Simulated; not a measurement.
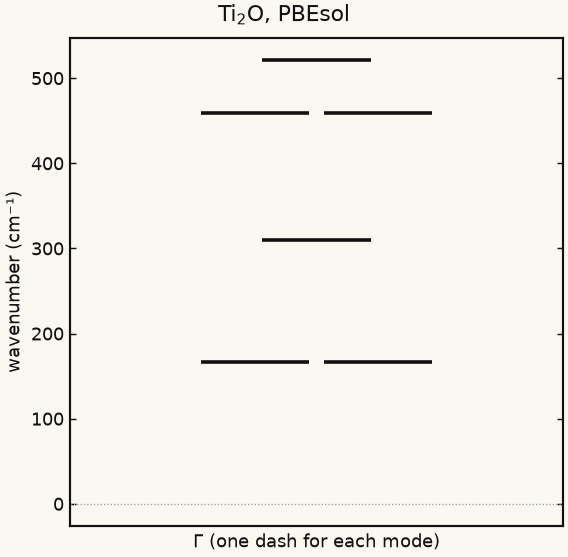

Plotted: zone-centre optical phonon frequencies (the three acoustic modes are left out) for Ti₂O, space group P-3m1 (No. 164).

Starting cell:
```cif
data_structure
_symmetry_space_group_name_H-M 'P 1'
_symmetry_Int_Tables_number 1
_cell_length_a 2.9321
_cell_length_b 2.9321
_cell_length_c 4.7021
_cell_angle_alpha 90.000
_cell_angle_beta 90.000
_cell_angle_gamma 120.000
_cell_volume 35.01
loop_
_atom_site_label
_atom_site_type_symbol
_atom_site_fract_x
_atom_site_fract_y
_atom_site_fract_z
_atom_site_occupancy
Ti1 Ti 0.66667 0.33333 0.26300 1
Ti2 Ti 0.33333 0.66667 0.73700 1
O1 O 0.00000 0.00000 0.00000 1
```

Method: harmonic phonon frequencies at the zone centre with atoms at rest in the given cell, without the long-range term of polar modes, the three translations left out, imaginary frequencies are negative; plane waves with PAW datasets, Γ-centred k mesh. Level: PBEsol, no spin polarisation.

- wave cutoff: 420 eV
- k mesh: 18×18×10
- occupations: Fermi–Dirac
- smearing width: 0.15 eV
- volume relative to the relaxed cell: 0.98
- phonon method: linear response

Question: Are there unstable modes?

Answer: No frequency is imaginary, so the structure is stable to these displacements (zone-boundary modes weren't tested here).

Question: Where does the highest mode lie?

Answer: The highest mode lies at 521.5 cm⁻¹.

Question: List the optical modes with their degeneracies.

Answer: 166.3 (×2), 310.3, 459.3 (×2), 521.5 cm⁻¹.

Note: bands taken in; metal sensitive to the k mesh; no spin polarisation, a magnetic state may lie lower.

Time and hardware: the PBEsol phonon run behind this took 5.5 min of wall time on one thread of Arm Neoverse V2, with a peak memory of 2 GiB. Launch command: `dft run input.yaml --threads 1 --pin off --max-ram 3072MiB --backend cpu --events-out ev --progress --plain --runs-dir out`. The host was shared with other jobs. The program was a development build.
